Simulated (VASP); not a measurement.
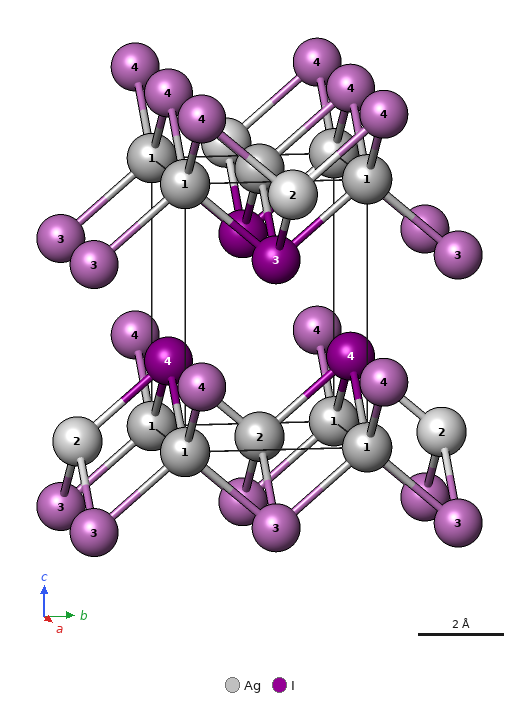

Fig. 1: The structure (ball-and-stick view of the cell of the calculation, seen slightly off an axis; neighbours outside the cell are drawn fainter; atoms are numbered from 1 in the order of the input). An atom can appear more than once, as a periodic image.

## Band-structure calculation, with input and output: AgI

- system: AgI (P4/nmm, 4 atoms in the cell)
- method: DFT, PBE, plane waves, PAW (VASP 6.6.1)

The structure derives from a Materials Project entry. The geometry comes from this level: r2scan-rvv10 (a point of a series of strains).

INCAR
```
ENCUT = 520.000000
SIGMA = 0.020000
EDIFF = 1.00e-07
GGA = PE
PREC = Accurate
IBRION = -1
ISIF = 2
ISMEAR = -1
NBANDS = 26
NELM = 120
NSW = 0
LASPH = .TRUE.
LCHARG = .TRUE.
LELF = .TRUE.
LWAVE = .FALSE.
LREAL = .FALSE.
```

KPOINTS
```
KPOINTS created by Atomic Simulation Environment
0
Gamma
6 6 4
0 0 0
```

KPOINTS_OPT
```
special points
6
Reciprocal
0.0000000000 0.0000000000 0.0000000000 1
0.0000000000 0.5000000000 0.0000000000 1
0.5000000000 0.5000000000 0.0000000000 1
0.0000000000 0.0000000000 0.5000000000 1
0.0000000000 0.5000000000 0.5000000000 1
0.5000000000 0.5000000000 0.5000000000 1
```

POSCAR
```
Ag I
 1.0000000000000000
     4.3953279702321977   -0.0000000000000000    0.0000000000000000
    -0.0000000000000000    4.3953279702321977    0.0000000000000000
     0.0000000000000000    0.0000000000000000    6.4313930471272638
 Ag  I
   2   2
Cartesian
 -0.0000000000000000  0.0000000000000000  0.0000000000000000
  2.1976639851160988  2.1976639851160988  0.0000000000000000
 -0.0000000000000000  2.1976639851160988  4.5574124844161874
  2.1976639851160988 -0.0000000000000000  1.8739805627110757
```

Run on 1 CPU thread, shared host.

Command:
```bash
mpirun -np 1 vasp_std
```

OSZICAR
```
N       E                     dE             d eps       ncg     rms          rms(c)
DAV:   1     0.209346540790E+03    0.20935E+03   -0.15736E+04  1560   0.119E+03
DAV:   2     0.608208706449E+00   -0.20874E+03   -0.19950E+03  1778   0.246E+02
DAV:   3    -0.949710533938E+01   -0.10105E+02   -0.10040E+02  1832   0.530E+01
DAV:   4    -0.966680989366E+01   -0.16970E+00   -0.16965E+00  2010   0.683E+00
DAV:   5    -0.966853883355E+01   -0.17289E-02   -0.17289E-02  1830   0.707E-01    0.833E+00
DAV:   6    -0.941135663779E+01    0.25718E+00   -0.87424E-01  1738   0.109E+01    0.636E+00
DAV:   7    -0.941407853751E+01   -0.27219E-02   -0.17501E-01  1660   0.192E+00    0.269E+00
DAV:   8    -0.941244846879E+01    0.16301E-02   -0.80261E-03  1702   0.899E-01    0.402E-01
DAV:   9    -0.941249544733E+01   -0.46979E-04   -0.23148E-03  1732   0.489E-01    0.591E-02
DAV:  10    -0.941254121163E+01   -0.45764E-04   -0.12925E-04  1764   0.880E-02    0.508E-02
DAV:  11    -0.941258999104E+01   -0.48779E-04   -0.74759E-05  1606   0.602E-02    0.225E-02
DAV:  12    -0.941258763929E+01    0.23518E-05   -0.10928E-05  1886   0.359E-02    0.839E-03
DAV:  13    -0.941258850501E+01   -0.86572E-06   -0.26488E-06  1612   0.704E-03    0.210E-03
DAV:  14    -0.941258865893E+01   -0.15393E-06   -0.27893E-07  1626   0.260E-03    0.158E-03
DAV:  15    -0.941258869815E+01   -0.39218E-07   -0.23831E-08  1212   0.802E-04
   1 F= -.94125887E+01 E0= -.94125887E+01  d E =-.646654E-11
       N       E                     dE             ncg
DAV:   1     0.365334494512E+04   -0.32670E+04      312
DAV:   2     0.243140488386E+04   -0.12219E+04      370
DAV:   3     0.237721964887E+04   -0.54185E+02      378
DAV:   4     0.237628737165E+04   -0.93228E+00      394
DAV:   5     0.237628093334E+04   -0.64383E-02      350
DAV:   6     0.237628075376E+04   -0.17958E-03      428
DAV:   7     0.237628075030E+04   -0.34634E-05      346
DAV:   8     0.237628075018E+04   -0.11813E-06      322
DAV:   9     0.237628075018E+04   -0.67671E-08      218
```

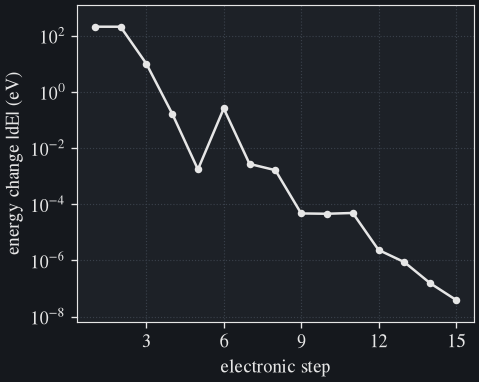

Fig. 2: Convergence of the self-consistent field: energy change |dE| against the electronic step. It takes 15 electronic steps. The density is held fixed in the first few steps, and dE rises again when its update begins.

Parts of OUTCAR
```
k-points           NKPTS =     30   k-points in BZ     NKDIM =     30   number of bands    NBANDS=     26

   NELECT =      36.0000    total number of electrons

   dimension x,y,z NGX =    36 NGY =   36 NGZ =   48
   dimension x,y,z NGXF=    72 NGYF=   72 NGZF=   96

  energy-cutoff  :      520.00
  volume of cell :      124.25
      direct lattice vectors                 reciprocal lattice vectors
     4.395327970  0.000000000  0.000000000     0.227514308  0.000000000  0.000000000
     0.000000000  4.395327970  0.000000000     0.000000000  0.227514308  0.000000000
     0.000000000  0.000000000  6.431393047     0.000000000  0.000000000  0.155487309

 k-points in reciprocal lattice and weights: KPOINTS created by Atomic Simulation Env
   0.00000000  0.00000000  0.00000000       0.007
   0.16666667  0.00000000  0.00000000       0.028
   0.33333333  0.00000000  0.00000000       0.028
   0.50000000  0.00000000  0.00000000       0.014
   0.16666667  0.16666667  0.00000000       0.028
   0.33333333  0.16666667  0.00000000       0.056
   0.50000000  0.16666667  0.00000000       0.028
   0.33333333  0.33333333  0.00000000       0.028
   0.50000000  0.33333333  0.00000000       0.028
   0.50000000  0.50000000  0.00000000       0.007
   0.00000000  0.00000000  0.25000000       0.014
   0.16666667  0.00000000  0.25000000       0.056
   0.33333333  0.00000000  0.25000000       0.056
   0.50000000  0.00000000  0.25000000       0.028
   0.16666667  0.16666667  0.25000000       0.056
   0.33333333  0.16666667  0.25000000       0.111
   0.50000000  0.16666667  0.25000000       0.056
   0.33333333  0.33333333  0.25000000       0.056
   0.50000000  0.33333333  0.25000000       0.056
   0.50000000  0.50000000  0.25000000       0.014
   0.00000000  0.00000000  0.50000000       0.007
   0.16666667  0.00000000  0.50000000       0.028
   0.33333333  0.00000000  0.50000000       0.028
   0.50000000  0.00000000  0.50000000       0.014
   0.16666667  0.16666667  0.50000000       0.028
   0.33333333  0.16666667  0.50000000       0.056
   0.50000000  0.16666667  0.50000000       0.028
   0.33333333  0.33333333  0.50000000       0.028
   0.50000000  0.33333333  0.50000000       0.028
   0.50000000  0.50000000  0.50000000       0.007

 E-fermi :   4.3777

 k-point     1 :       0.0000    0.0000    0.0000
  band No.  band energies     occupation
      1      -8.8610      2.00000
      2      -8.3022      2.00000
      3      -1.0971      2.00000
      4      -0.5398      2.00000
      5      -0.3585      2.00000
      6      -0.3585      2.00000
      7      -0.2818      2.00000
      8       0.5194      2.00000
      9       0.5194      2.00000
     10       0.9497      2.00000
     11       0.9590      2.00000
     12       1.2585      2.00000
     13       1.7446      2.00000
     14       2.1955      2.00000
     15       2.1955      2.00000
     16       3.1304      2.00000
     17       3.9488      2.00000
     18       3.9488      2.00000
     19       5.2871      0.00000
     20       7.9357      0.00000
     21       8.1588      0.00000
     22       9.2165      0.00000
     23       9.2165      0.00000
     24      10.0431      0.00000
     25      12.8251      0.00000
     26      12.9710      0.00000

 k-point     2 :       0.1667    0.0000    0.0000
  band No.  band energies     occupation
      1      -8.7944      2.00000
      2      -8.3050      2.00000
      3      -0.9318      2.00000
      4      -0.4567      2.00000
      5      -0.3739      2.00000
      6      -0.3630      2.00000
      7      -0.1323      2.00000
      8       0.4392      2.00000
      9       0.4781      2.00000
     10       0.8865      2.00000
     11       0.9497      2.00000
     12       1.1711      2.00000
     13       1.4599      2.00000
     14       1.6644      2.00000
     15       2.4617      2.00000
     16       3.1660      2.00000
     17       3.2901      2.00000
     18       3.8791      2.00000
     19       5.9735      0.00000
     20       7.8831      0.00000
     21       8.1847      0.00000
     22       9.5303      0.00000
     23       9.8923      0.00000
     24      10.2950      0.00000
     25      12.5860      0.00000
     26      13.1494      0.00000

 k-point     3 :       0.3333    0.0000    0.0000
  band No.  band energies     occupation
      1      -8.6289      2.00000
      2      -8.3397      2.00000
      3      -0.6198      2.00000
      4      -0.3208      2.00000
      5      -0.2532      2.00000
      6      -0.2164      2.00000
      7       0.1713      2.00000
      8       0.2281      2.00000
      9       0.3576      2.00000
     10       0.6760      2.00000
     11       0.8646      2.00000
     12       0.9479      2.00000
     13       1.0132      2.00000
     14       1.1216      2.00000
     15       2.5879      2.00000
     16       2.7747      2.00000
     17       2.8807      2.00000
     18       3.6625      2.00000
     19       6.9129      0.00000
     20       7.7640      0.00000
     21       8.4879      0.00000
     22      10.0105      0.00000
     23      10.3634      0.00000
     24      11.5593      0.00000
     25      11.7746      0.00000
     26      12.1164      0.00000

 k-point     4 :       0.5000    0.0000    0.0000
  band No.  band energies     occupation
      1      -8.4508      2.00000
      2      -8.4508      2.00000
      3      -0.4474      2.00000
      4      -0.4474      2.00000
      5      -0.0340      2.00000
      6      -0.0340      2.00000
      7       0.2533      2.00000
      8       0.2533      2.00000
      9       0.5672      2.00000
     10       0.5672      2.00000
     11       0.7241      2.00000
     12       0.7241      2.00000
     13       0.7674      2.00000
     14       0.7674      2.00000
     15       2.4231      2.00000
     16       2.4231      2.00000
     17       3.3084      2.00000
     18       3.3084      2.00000
     19       7.5831      0.00000
     20       7.5831      0.00000
     21       9.1442      0.00000
     22       9.1442      0.00000
     23      11.3526      0.00000
     24      11.3526      0.00000
     25      11.3634      0.00000
     26      11.3634      0.00000

 k-point     5 :       0.1667    0.1667    0.0000
  band No.  band energies     occupation
      1      -8.7318      2.00000
      2      -8.3033      2.00000
      3      -0.7975      2.00000
      4      -0.5356      2.00000
      5      -0.3708      2.00000
      6      -0.1742      2.00000
      7      -0.0021      2.00000
      8       0.2617      2.00000
      9       0.4653      2.00000
     10       0.8731      2.00000
     11       0.9226      2.00000
     12       1.1028      2.00000
     13       1.1967      2.00000
     14       1.7051      2.00000
     15       2.2167      2.00000
     16       3.1162      2.00000
     17       3.2045      2.00000
     18       3.4980      2.00000
     19       6.4338      0.00000
     20       7.7800      0.00000
     21       8.3995      0.00000
     22       9.9469      0.00000
     23      10.1225      0.00000
     24      10.7388      0.00000
     25      11.5320      0.00000
     26      12.2826      0.00000

 [... the levels of 24 k-points are left out ...]

 k-point    30 :       0.5000    0.5000    0.5000
  band No.  band energies     occupation
      1      -8.3133      2.00000
      2      -8.3133      2.00000
      3      -0.5789      2.00000
      4      -0.5789      2.00000
      5       0.0304      2.00000
      6       0.0304      2.00000
      7       0.1994      2.00000
      8       0.1994      2.00000
      9       0.3110      2.00000
     10       0.3110      2.00000
     11       1.0276      2.00000
     12       1.0276      2.00000
     13       1.3258      2.00000
     14       1.3258      2.00000
     15       1.7210      2.00000
     16       1.7210      2.00000
     17       2.4137      2.00000
     18       2.4137      2.00000
     19       8.4666      0.00000
     20       8.4666      0.00000
     21       8.6393      0.00000
     22       8.6393      0.00000
     23      10.6080      0.00000
     24      10.6080      0.00000
     25      10.7740      0.00000
     26      10.7740      0.00000

  Total        1.3650456      1.3650456      1.2465645      0.0000000      0.0000000     -0.0000000
  in kB       17.6023289     17.6023289     16.0745087      0.0000000      0.0000000     -0.0000000
  external PRESSURE =      17.0930555 kB  Pullay stress =       0.0000000 kB

 POSITION                                       TOTAL-FORCE (eV/Angst)
 -----------------------------------------------------------------------------------
      0.00000      0.00000      0.00000         0.000000     -0.000000      0.000000
      2.19766      2.19766      0.00000        -0.000000      0.000000      0.000000
      0.00000      2.19766      4.55741        -0.000000     -0.000000     -0.044778
      2.19766      0.00000      1.87398         0.000000     -0.000000      0.044778
 -----------------------------------------------------------------------------------
    total drift:                                0.000000      0.000000     -0.000000

  FREE ENERGIE OF THE ION-ELECTRON SYSTEM (eV)
  ---------------------------------------------------
  free  energy   TOTEN  =        -9.4125886982 eV

  energy  without entropy=       -9.4125886981  energy(sigma->0) =       -9.41258870
```

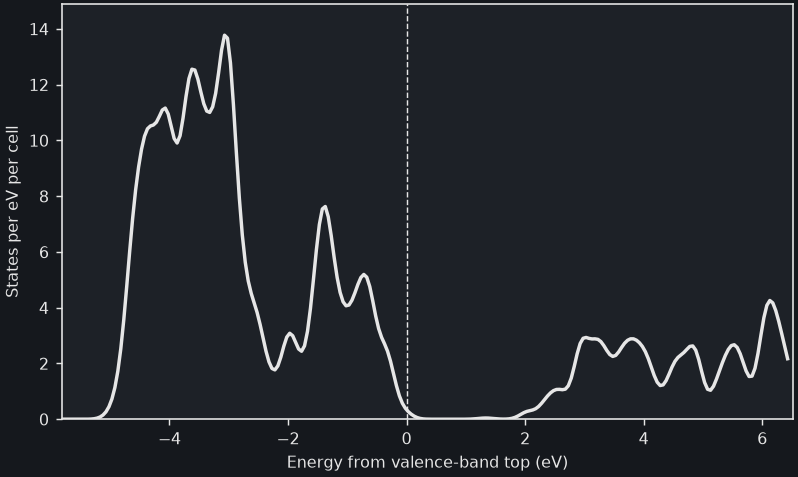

Fig. 3: Density of states (the curve is built from the levels of the k mesh with Gaussians 0.3 eV wide, which also blur the band edges), with energies from the valence-band top. There is a gap of 1.34 eV on the k-point mesh. Small ripples come from the finite k-point mesh.

Key numbers

| quantity | value |
| --- | --- |
| outcome | converged |
| space group (tolerance 0.01 Å) | P4/nmm (129) |
| electrons treated | 36 |
| free energy | −9.4126 eV |
| Fermi energy | 4.378 eV |
| band gap | 1.34 eV |
| pressure | 1.71 GPa |
| largest force (length of the vector) | 0.045 eV/Å |
| wall time | 93 s |
| peak memory | 0.32 GiB |

Spin-orbit coupling is left out, which matters for I.

Hardware used: one MPI rank of Intel Xeon Platinum 8488C. The machine was shared with other jobs.
